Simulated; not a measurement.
System: SrBiIO₂.

```cif
data_structure
_symmetry_space_group_name_H-M 'P 1'
_symmetry_Int_Tables_number 1
_cell_length_a 5.8181
_cell_length_b 12.8244
_cell_length_c 5.7242
_cell_angle_alpha 90.000
_cell_angle_beta 90.000
_cell_angle_gamma 90.000
_cell_volume 427.10
loop_
_atom_site_label
_atom_site_type_symbol
_atom_site_fract_x
_atom_site_fract_y
_atom_site_fract_z
_atom_site_occupancy
I1 I 0.00000 0.74587 0.25000 1
I2 I 0.50000 0.24587 0.25000 1
I3 I 0.00000 0.25413 0.75000 1
I4 I 0.50000 0.75413 0.75000 1
O1 O 0.23379 0.00000 0.00000 1
O2 O 0.73379 0.50000 0.00000 1
O3 O 0.26621 0.50000 0.50000 1
O4 O 0.76621 0.00000 0.50000 1
O5 O 0.26621 0.50000 0.00000 1
O6 O 0.76621 0.00000 0.00000 1
O7 O 0.23379 0.00000 0.50000 1
O8 O 0.73379 0.50000 0.50000 1
Sr1 Sr 0.00000 0.40227 0.25000 1
Sr2 Sr 0.50000 0.90227 0.25000 1
Sr3 Sr 0.00000 0.59773 0.75000 1
Sr4 Sr 0.50000 0.09773 0.75000 1
Bi1 Bi 0.00000 0.07943 0.25000 1
Bi2 Bi 0.50000 0.57943 0.25000 1
Bi3 Bi 0.00000 0.92057 0.75000 1
Bi4 Bi 0.50000 0.42057 0.75000 1
```

Space group Cmcm; computed pressure about 5 GPa in this cell.

Computed with DFT, PAW plane waves, PBE.

What will maps of the valence pseudo-density and electron localisation function show?

Bi–O (2.22 Å): ρ at the midpoint is about 0.59 e/Å³; the ELF peaks at about 0.80 in the valence shell of O, 0.6 Å from its nucleus, and drops to about 0.25 between the two atoms; no shared electron pair shows on this line.
Sr–O (2.45 Å): the density is about 0.29 e/Å³ at the midpoint; the ELF is about 0.10 at the midpoint (a closed-shell, largely ionic contact).
Bader's partition of the density gives I −0.71, O −1.26, Sr +1.54 and Bi +1.69 e.

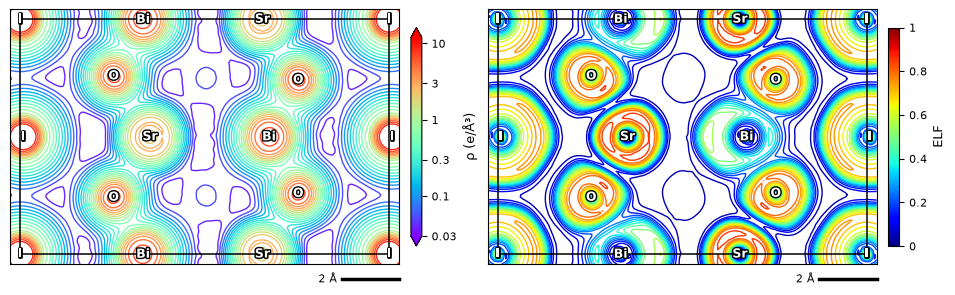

Computed valence pseudo-density and electron localisation function on the (101̄) plane of the conventional cell, in this order. 

Run time: the run behind this (10 atoms in its input) took 2 min of wall time on 2 threads of Arm Neoverse V2, with a peak memory of 0.69 GiB. The command was `dft run input.yaml --threads 2 --pin off --max-ram 2560MiB --backend cpu --events-out ev --progress --plain --runs-dir out`. The host was shared, and the program was a development build.
